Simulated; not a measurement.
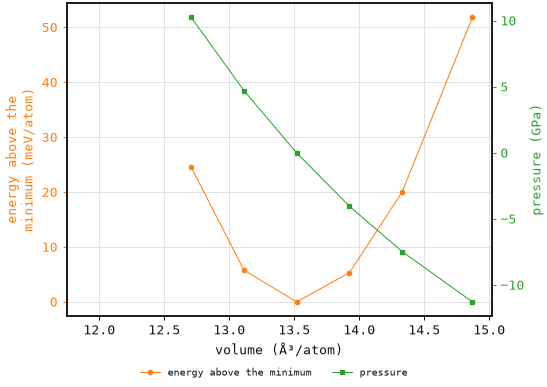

The figure shows the energy above the minimum and pressure against volume for Al₃Ni₂, space group P-3m1 (No. 164).

Structure:
```xyz
5
Lattice="4.0067 0.0000 0.0000 -2.0034 3.4699 0.0000 0.0000 0.0000 4.8615" Properties=species:S:1:pos:R:3 pbc="T T T"
Al    0.0000    0.0000    0.0000
Al    0.0000    2.3133    3.1524
Al    2.0034    1.1566    1.7091
Ni    0.0000    2.3133    0.7108
Ni    2.0034    1.1566    4.1507
```

Calculation: third-order Birch-Murnaghan fit to density functional energies at scaled volumes of the given relaxed cell, shape and atoms relaxed at each volume (as far as symmetry leaves them free); energies count from the fitted minimum; plane waves with PAW datasets, Γ-centred k mesh. Level: r2SCAN, no spin polarisation.

- wave cutoff: 500 eV
- k mesh: 12×12×8
- occupations: Gaussian
- smearing width: 0.1 eV

The points at volume 11.896 Å³/atom and 12.301 Å³/atom are left out of the plot. What values does the calculation give there?

| volume (Å³/atom) | energy above the minimum (meV/atom) | pressure (GPa) |
| --- | --- | --- |
| 11.896 | 110.1 | 24.33 |
| 12.301 | 58.4 | 16.73 |

Caveats: no spin polarisation, a magnetic state may lie lower.

Wall time of the runs with 5 atoms in the input, where recorded: r2SCAN cell relaxation, 2.6 min on one thread of Arm Neoverse V1; r2SCAN fixed-volume relaxation (7 runs), 3.3 to 3.8 min each on one thread of Intel Xeon at 2.5 GHz (Skylake/Cascade Lake). This isn't a like-for-like benchmark. The hosts were shared, and the program was a development build.
